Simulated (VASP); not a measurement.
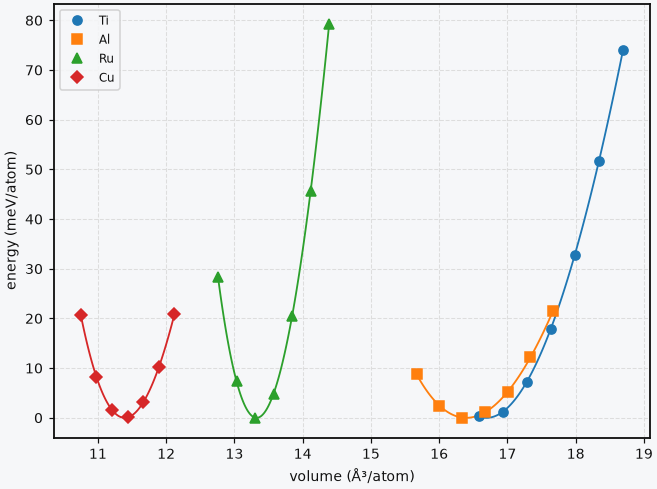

Caption: Energy against volume, with one curve for each element, for Al, Cu, Ru and Ti (all in space group P6_3/mmc (No. 194)).

Settings that differ: Ti: k mesh 10×10×6; Al: k mesh 11×11×6; Ru: k mesh 11×11×6; Cu: k mesh 12×12×7.

The fitted equilibrium volumes, smallest first, are Cu 11.393, Ru 13.325, Al 16.397, Ti 16.694 Å³/atom. The fitted bulk moduli, smallest first, are Al 80.0, Ti 117.4, Cu 162.4, Ru 348.0 GPa.

Method: plane-wave DFT, no spin polarisation; energies at scaled volumes of the given cell, shape and fractions fixed, counted from the fit's minimum, third-order Birch-Murnaghan fit (VASP 6.6.1). Level: PBEsol.

- occupations: Fermi–Dirac
- smearing width: 0.05 eV
- potentials: VASP PAW PBE potentials, recommended
- wave cutoff: 520 eV

Note: the atomic fractions, and in a volume scan the shape, are frozen while scaling, which makes layered, chain and framework solids too stiff.

Input of one of the runs behind the figure:
```
PREC = Accurate
ENCUT = 520
EDIFF = 1E-7
ISMEAR = -1
SIGMA = 0.05
LREAL = F
LASPH = T
NELM = 60
ALGO = Normal
ISIF = 2
LWAVE = F
LCHARG = F
GGA = PS
NBANDS = 21
```

Command:
```bash
cat potpaw_PBE.64/Ru_pv/POTCAR > POTCAR
mpirun -np 1 vasp_std > vasp.out
```

Wall time of the runs with 2 atoms in the input: PBEsol single point (4 runs), 19 to 44 s each; PBEsol equation of state (27 runs), 13 s to 4.9 min each. They ran on one MPI rank of AMD EPYC 7R13 (Zen 3) or Intel Xeon Platinum 8375C (Ice Lake). This isn't a like-for-like benchmark. The hosts were shared with other jobs, which can slow a run.
